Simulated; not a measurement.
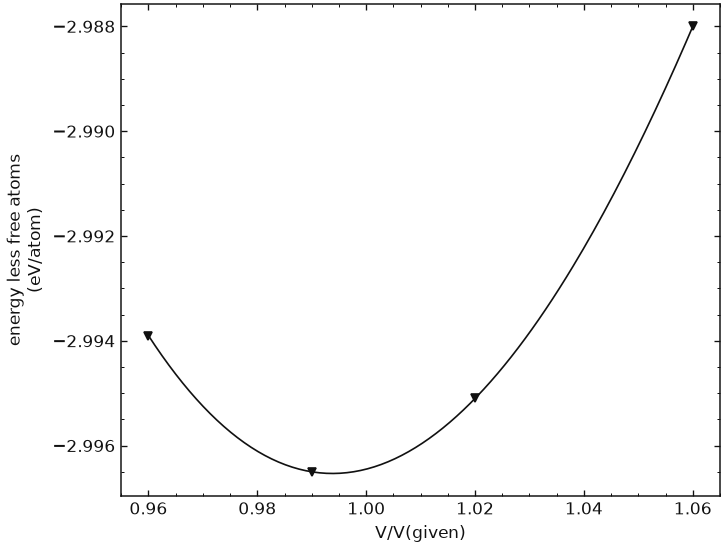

The picture above shows the energy less free atoms against V/V(given).

Computed with an electronic-structure code: periodic Kohn-Sham DFT of a crystal at fixed atoms, scaled to the stated factor times the given cell; pressure positive in compression, energy less spherical unpolarised free atoms. Level: PBEsol.

For which of these solids was it computed?
A. LiGa, Fd-3m (No. 227), 14.7 Å³/atom
B. YCl, R-3m (No. 166), 28.0 Å³/atom
C. TaN, P6_3mc (No. 186), 9.9 Å³/atom
D. InPt₃, Pm-3m (No. 221), 15.9 Å³/atom

A, LiGa: energy less free atoms from −2.9965 eV/atom to −2.9880 eV/atom. The others give: TaN, energy less free atoms from −9.6299 eV/atom to −8.6948 eV/atom; YCl, energy less free atoms from −4.9394 eV/atom to −4.9186 eV/atom; InPt₃, energy less free atoms from −6.3404 eV/atom to −6.3108 eV/atom.

For InPt₃, limits of the calculation: no spin-orbit coupling on heavy atoms.

For TaN, limits of the calculation: cell far from its zero-pressure volume; no spin-orbit coupling on heavy atoms; the volumes run don't bracket the minimum of the energy, so any equilibrium value is extrapolated; the atomic fractions, and in a volume scan the shape, are frozen while scaling, which makes layered, chain and framework solids too stiff.

For YCl, limits of the calculation: the atomic fractions, and in a volume scan the shape, are frozen while scaling, which makes layered, chain and framework solids too stiff.

Run times: 20 timed runs behind this (inputs of 4 atoms) took 36 to 81 s of wall time each (median 57 s), on one thread of Arm Neoverse V1 or Intel Xeon 6975P-C (Granite Rapids). Launch command of the longest: `dft run input.yaml --threads 1 --pin off --max-ram 4096MiB --backend cpu --events-out ev --progress --plain --runs-dir out`. The hosts were shared with other jobs. The program was a development build.
